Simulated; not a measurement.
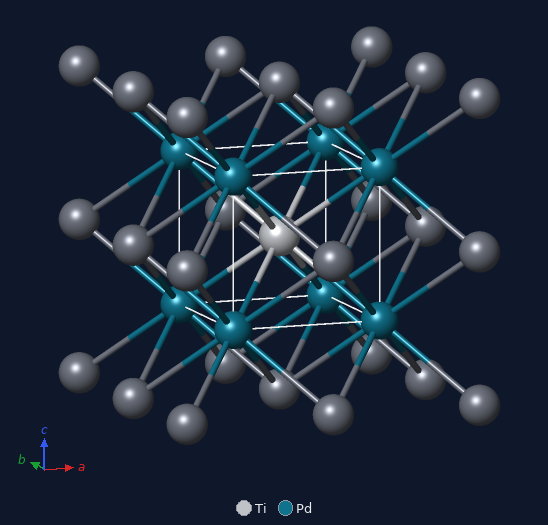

Ball-and-stick representation of a periodic structure, projected slightly off an axis. Lines trace the edges of the conventional unit cell. Outside the box, the atoms bonded to those within are drawn, in fainter colours. Cell: a = 3.13 Å, b = 3.13 Å, c = 3.13 Å, α = 90.00°, β = 90.00°, γ = 90.00°.

It derives from a structure as deposited in the Crystallography Open Database. Earlier steps of the study may have refined or changed the cell and positions. A calculation with the program used it as input.

**Characterise what is shown.**

The material is TiPd. It belongs to space group Pm-3m (No. 221) and has a primitive cubic lattice. Its structure type: caesium chloride (CsCl, B2) type. Content of the cell: 1 Ti, 1 Pd (Z = 1). Each Ti atom is coordinated by eight Pd in a cubic arrangement at about 2.7 Å. The neighbours of Pd are eight Ti in a cubic arrangement at about 2.7 Å. Not all metal-metal contacts are counted. The bonds build a three-dimensional framework.

Theory: DFT PBEsol, scalar-relativistic, plane waves, PAW. Numerical settings: 420 eV cutoff, Brillouin-zone sampling on a 14×14×14 mesh, Gaussian smearing of 0.1 eV, no spin polarisation.

**Does it come out as a metal, or with a gap?**

A metal: bands cross the Fermi level.

**Predict the Bader charges.**

Ti +1.31 e; Pd -1.31 e.

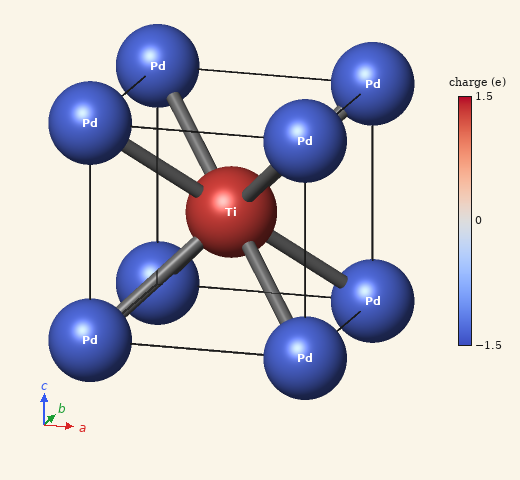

The atoms coloured by those charges. The run's cell of 2 atoms is drawn.

**Has the structure come to rest?**

Yes. All forces vanish to within 0.01 eV/Å. The pressure is 0.0 GPa, close to zero.

A run of the PBEsol single point behind this (2 atoms in its input) needed 16 s of wall time on one thread of Intel Xeon 6975P-C (Granite Rapids), with a peak memory of 0.43 GiB. Command: `dft run input.yaml --threads 1 --pin off --max-ram 2560MiB --backend cpu --events-out ev --progress --plain --runs-dir out`. The host was shared, so the time is rough. The program was a development build.
